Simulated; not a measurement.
## Single-point calculation of InGaAs2

The run: single-point calculation of InGaAs2 (P-4m2, 4 atoms in the cell). Method and program: DFT r2SCAN, scalar-relativistic, plane waves, PAW, no spin polarisation.

The structure derives from a Materials Project entry. It belongs to a series of runs on one base structure; here: ratio of the length along z to the lengths across it x 0.96, volume and fractional coordinates fixed. Figures and captions count atoms from 1; the log counts them from 0 in places.

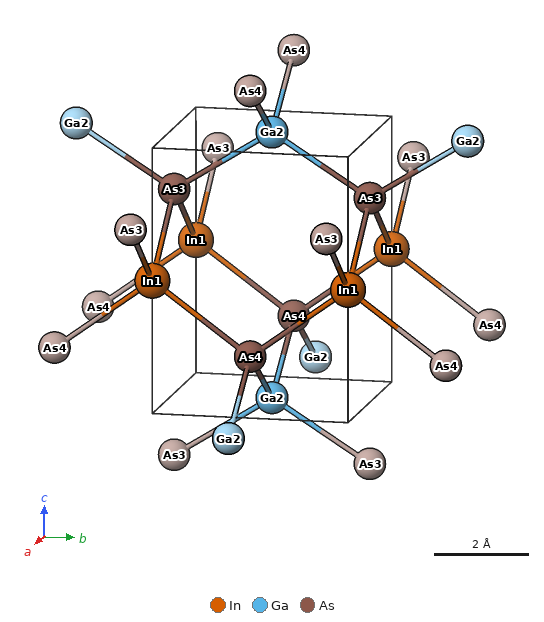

**Figure 1.** The structure (ball-and-stick view of the cell of the calculation, seen slightly off an axis; neighbours outside the cell are drawn fainter; atoms are numbered from 1 in the order of the input). An atom can appear more than once, as a periodic image.

Summary

- outcome: converged
- space group (tolerance 0.01 Å): P-4m2 (115)
- electrons treated: 56
- free energy: −19132.7807 eV
- Fermi energy: 7.065 eV
- gap on the k-point mesh: 0.02 eV
- pressure: −2.36 GPa
- largest force (length of the vector): 0.063 eV/Å
- hardware: 1 thread of AMD EPYC (Zen 5), 32 GiB of memory available, shared host
- wall time: 23 s
- peak memory: 0.71 GiB

Input
```yaml
crystal:
  lattice:
    - [4.2828851231, 0.0, 0.0]
    - [0.0, 4.2828851231, 0.0]
    - [0.0, 0.0, 5.8020781542]
  atoms:
    - { symbol: In, position: [0.0, 0.0, 0.5] }
    - { symbol: Ga, position: [0.5, 0.5, 0.0] }
    - { symbol: As, position: [0.5, 0.0, 0.768475] }
    - { symbol: As, position: [0.0, 0.5, 0.231525] }
basis:
  ecutwfc: 500
kpoints:
  mp_grid: { grid: [10, 10, 6] }
hamiltonian:
  xc: r2scan
scf:
  occupations: { method: gaussian, width: 0.03 }
output:
  forces: true
  stress: true
  eigenvalues: true
  write_density: true
  write_potential: true
  elf: true
  volumetric_format: npy
```

Run as:
```bash
dft run input.yaml --threads 1 --pin off --max-ram 2560MiB --backend cpu --events-out ev --progress --plain --runs-dir out
```

Output
```
Engine: dft, x86_64-unknown-linux-gnu
Pseudopotentials: kind: paw
Pseudopotential: In, paw, valence charge 13, recommended cutoff 500 eV (meta_gga), In.paw
Pseudopotential: Ga, paw, valence charge 13, recommended cutoff 500 eV (meta_gga), Ga.paw
Pseudopotential: As, paw, valence charge 15, recommended cutoff 500 eV (meta_gga), As.paw
Functional definition: r2SCAN
  parameter k0 = 0.174
  parameter k1 = 0.065
  parameter a1 = 4.9479
  exchange = r2scan_x(k0 = k0, k1 = k1, a1 = a1)
  correlation = r2scan_c
Crystal: 4 atoms, lattice volume = 106.428 Å³
Basis set: ecut = 500 eV, 2717 PW (Γ), exchange–correlation on 128×128×180 points (64 copies of the dense FFT grid, shifted against one another)
Bands: 34, of which v1, the nominal top of the filled ones, is band 28 counted from 1 (27 counted from 0)
Symmetry: 8 space group operations
Space group: P-4m2 (ITA 115), of the structure as read, at distance tolerance 4.7e-5 Å
k-points: 84 of 600 (time reversal used)
Non-local potential: In, projectors of the file, l = 0: 2, l = 1: 2, l = 2: 2, l = 3: 2
Non-local potential: Ga, projectors of the file, l = 0: 2, l = 1: 2, l = 2: 3, l = 3: 1
Non-local potential: As, projectors of the file, l = 0: 2, l = 1: 2, l = 2: 3, l = 3: 1
PAW form: soft (Blöchl's): semilocal exchange-correlation on the pseudo side does not see the compensation charge
PAW frozen core: In, regenerated for the run's functional (the file was generated under x = pbe(κ = 0.804, μ = 0.2195149727645171), c = pbe(β = 0.06672455060314922))
PAW frozen core: Ga, regenerated for the run's functional (the file was generated under x = pbe(κ = 0.804, μ = 0.2195149727645171), c = pbe(β = 0.06672455060314922))
PAW frozen core: As, regenerated for the run's functional (the file was generated under x = pbe(κ = 0.804, μ = 0.2195149727645171), c = pbe(β = 0.06672455060314922))
PAW one-centre angular grid: In, 590 points (default); XC on 289 of its mesh's 2783 points in the sphere
PAW one-centre angular grid: Ga, 590 points (default); XC on 160 Gauss nodes
PAW one-centre angular grid: As, 590 points (default); XC on 160 Gauss nodes
Initial density: superposition of atomic densities (neutral atoms: chi_scale 0, normalization atom), corrected by the library's trained network
Initial wavefunctions: pseudopotential atomic-orbital guess
Functional: x = r2scan, c = r2scan; τ floored in thin density (d = 2e-4 eV/Å³)
SCF iter   1: F=—  HF=-19132.769399 eV  |F-HF|=—  |Δ(HF+E_count)|=         —  Δρ=6.86e-3  dr2=2.20e-2  dr2_τ=1.07e-2  ethr=1.77e-3  ⟨swp⟩=6.4  Hψ=11662  notcnv=0
preconditioner: auto → Kerker (q_TF=auto, 2.451 Å⁻¹)  [metal: Δε(μ)=0.022 eV  Ē_g=14.848 eV  σ=0.030 eV  W_gap=0.40  n_scr=28 (ndim 8)  ℏωp=21.6 eV  f_vac=0.109  D(μ)=0.11/eV (n_scr^D=0)]
SCF iter   2: F=—  HF=-19132.780540 eV  |F-HF|=—  |Δ(HF+E_count)|=   1.11e-2  Δρ=2.61e-3  dr2=4.66e-3  dr2_τ=1.13e-4  ethr=3.94e-5  ⟨swp⟩=2.1  Hψ=6254  notcnv=0  defer=143
SCF iter   3: F=—  HF=-19132.780437 eV  |F-HF|=—  |Δ(HF+E_count)|=   1.03e-4  Δρ=1.67e-3  dr2=1.92e-3  dr2_τ=2.38e-5  ethr=8.32e-6  ⟨swp⟩=2.0  Hψ=3133  notcnv=0  defer=143
SCF iter   4: F=—  HF=-19132.780618 eV  |F-HF|=—  |Δ(HF+E_count)|=   1.81e-4  Δρ=3.64e-4  dr2=2.78e-4  dr2_τ=2.12e-6  ethr=3.42e-6  ⟨swp⟩=2.5  Hψ=4015  notcnv=0  defer=143
SCF iter   5: F=—  HF=-19132.780669 eV  |F-HF|=—  |Δ(HF+E_count)|=   5.07e-5  Δρ=1.68e-4  dr2=6.58e-5  dr2_τ=4.32e-7  ethr=4.97e-7  ⟨swp⟩=2.0  Hψ=5066  notcnv=0  defer=143
SCF iter   6: F=—  HF=-19132.780668 eV  |F-HF|=—  |Δ(HF+E_count)|=   1.00e-6  Δρ=8.72e-5  dr2=1.79e-5  dr2_τ=8.83e-8  ethr=1.17e-7  ⟨swp⟩=2.0  Hψ=5016  notcnv=0  defer=143
SCF iter   7: F=—  HF=-19132.780670 eV  |F-HF|=—  |Δ(HF+E_count)|=   2.31e-6  Δρ=3.01e-5  dr2=1.30e-6  dr2_τ=1.35e-8  ethr=3.19e-8  ⟨swp⟩=2.0  Hψ=4218  notcnv=0  defer=143
SCF iter   8: F=—  HF=-19132.780671 eV  |F-HF|=—  |Δ(HF+E_count)|=   7.25e-7  Δρ=8.08e-6  dr2=1.29e-7  dr2_τ=5.85e-10  ethr=2.33e-9  ⟨swp⟩=2.0  Hψ=3386  notcnv=0  defer=143
SCF iter   9: F=-19132.780671 eV  HF=-19132.780671 eV  |F-HF|=5.72e-9  |Δ(HF+E_count)|=   4.67e-8  Δρ=2.28e-6  dr2=1.62e-8  dr2_τ=9.34e-11  ethr=1.79e-10  ⟨swp⟩=12.8  Hψ=18857  notcnv=0
SCF 1 converged in 9 iterations: F = -19132.780671 eV  dr2 = 1.62e-8
  greatest PAW one-centre occupation: 0.999 electrons in one spin orbital (limit 2), on the As atom at site 2 (counted from 0), in its partial waves of l = 2
SCF converged after 9 iterations
Free energy (F): -19132.780671 eV
Harris-Foulkes:  -19132.780671 eV  (|F-HF|=5.72e-9)
Internal energy: -19132.780621 eV  (E = F + TS)
E sigma→0 (E₀):  -19132.780646 eV
Entropy (-TS):   -0.000050 eV (-0.012 meV/atom)
Fermi energy:    7.064540 eV
--- Per-component energies (eV) ---
  E_band       = -698.870398
  E_kinetic    = 562.022613
  E_local      = -7392.884228  (includes V_loc(G=0)·N_el)
  E_nonlocal   = -544.847841
  E_hartree    = 3645.340192
  E_xc         = -409.921958
  E_vxc        = -332.451631  (∫ρ·V_xc dr)
  E_paw        = -9885.426060  (= ΣΔE_a)
  E_vpaw       = -300.629476  (= ΣTr[D̂ρ^β])
  E_aug_tail   = -0.000047  (compensation charges beyond the density's cutoff)
  E_vtau       = 19.243184  (kinetic-family band-sum trace: ∫τ·v_τ [+ j·A + Jᵃ·Aᵃ] dr)
  E_ewald      = -5104.460953
  E_core_change = -2.602340  (= ΣΔE_core)
  E_smearing   = -0.000050  (= −TS)
  E_closure    = 0.000000  (closes the sum)
  Σ components = -19132.780671   (vs F -19132.780671, Δ=0.00e0)
--- Forces (eV/Å), atoms counted from 1 ---
  atom   1  In     0.00000000    -0.00000000    -0.00000000
  atom   2  Ga     0.00000000    -0.00000000    -0.00000000
  atom   3  As    -0.00000000     0.00000000     0.06311087
  atom   4  As    -0.00000000     0.00000000    -0.06311087
  max |Σ_I F_I| component: 2.71e-16 eV/Å
--- Stress (GPa, compression-positive) ---
       -3.121307       0.000000       0.000000
        0.000000      -3.121307       0.000000
        0.000000       0.000000      -0.833483
  P = ⅓ Tr σ = -2.3587 GPa (-23.587 kbar)
--- Band table (eV; the first three rows and the last of 84) ---
  k-point 0: bands = ["-28.6304", "-28.6300", "-28.6284", "-28.6284", "-28.6195", "-28.6195", "-28.6177", "-28.6169", "-28.6124", "-28.6122", "-8.2346", "-8.1806", "-8.1806", "-8.1517", "-8.1054", "-7.8449", "-7.7236", "-7.7236", "-7.6563", "-7.6336", "-5.3282", "-3.1230", "1.0017", "4.4166", "4.4166", "6.9699", "6.9699", "7.0540", "7.0751", "8.8089", "8.9309", "11.1182", "11.2202", "11.2202"]
  k-point 1: bands = ["-28.6304", "-28.6300", "-28.6284", "-28.6284", "-28.6195", "-28.6195", "-28.6176", "-28.6169", "-28.6124", "-28.6122", "-8.2329", "-8.1802", "-8.1802", "-8.1515", "-8.1054", "-7.8506", "-7.7243", "-7.7243", "-7.6557", "-7.6336", "-5.2270", "-3.3570", "1.3429", "4.5226", "4.5226", "5.7533", "6.7000", "6.7000", "8.2875", "8.6939", "9.3767", "10.7812", "11.6014", "11.6014"]
  k-point 2: bands = ["-28.6303", "-28.6301", "-28.6283", "-28.6283", "-28.6195", "-28.6195", "-28.6175", "-28.6170", "-28.6124", "-28.6121", "-8.2293", "-8.1796", "-8.1796", "-8.1512", "-8.1053", "-7.8620", "-7.7257", "-7.7257", "-7.6546", "-7.6337", "-4.9388", "-3.8707", "2.1809", "4.4753", "4.8180", "4.8180", "6.1300", "6.1300", "8.7454", "9.1684", "10.1194", "10.2977", "12.5136", "12.5136"]
  k-point 83: bands = ["-28.6293", "-28.6293", "-28.6291", "-28.6281", "-28.6200", "-28.6195", "-28.6175", "-28.6175", "-28.6118", "-28.6118", "-8.2263", "-8.2263", "-8.1496", "-8.1387", "-8.1178", "-7.8133", "-7.8133", "-7.6838", "-7.6669", "-7.6291", "-3.2095", "-3.2095", "0.3837", "1.4895", "3.9039", "4.0124", "4.1074", "4.1074", "11.7264", "11.8415", "12.0456", "12.0456", "12.8508", "12.8508"]
```

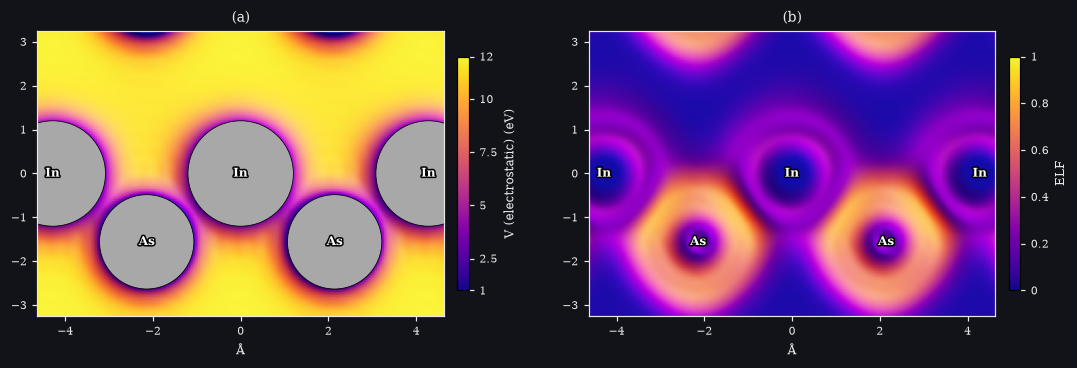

**Figure 2.** (a) electrostatic potential energy of an electron; (b) ELF on the (100) plane of the conventional cell. Grey discs, where drawn, cover atomic cores. The section cuts through In and As sites. Outside the cores the potential energy rises away from the atoms and is highest about 2.5 Å from the nearest atoms; outside the discs it spans about 10 eV, and its zero is arbitrary. In a PAW calculation such maps are meaningful between the atoms, not at the nuclei.

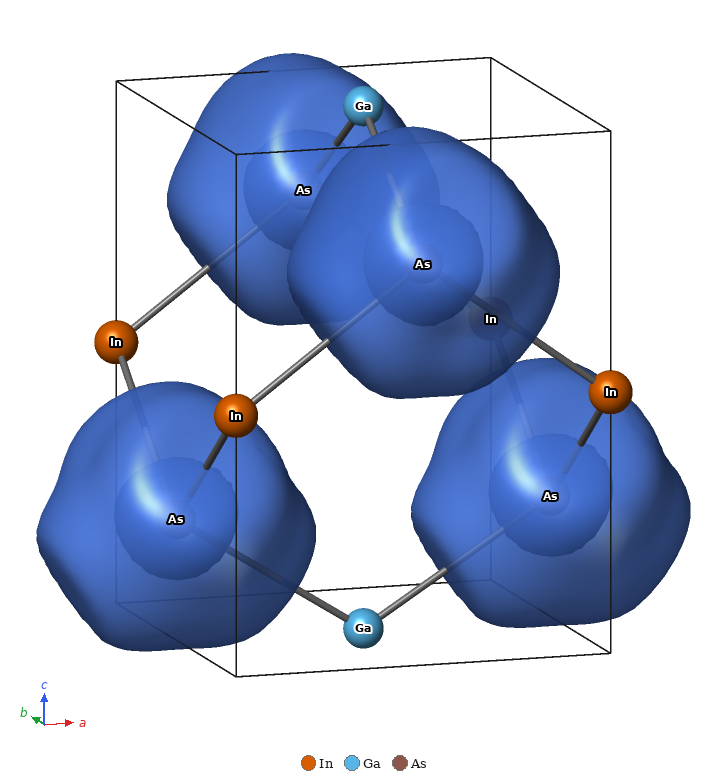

**Figure 3.** Isosurface of the ELF at 0.55 (blue), seen slightly off an axis. Only the valence region is drawn (cores and ρ < 0.01 e/Å³ removed). Sticks mark near contacts. The outline is the cell set on symmetry axes. Values along some short contacts: In–As (2.65 Å): the ELF peaks at about 0.75 between the atoms (localised, shared-pair bonding).
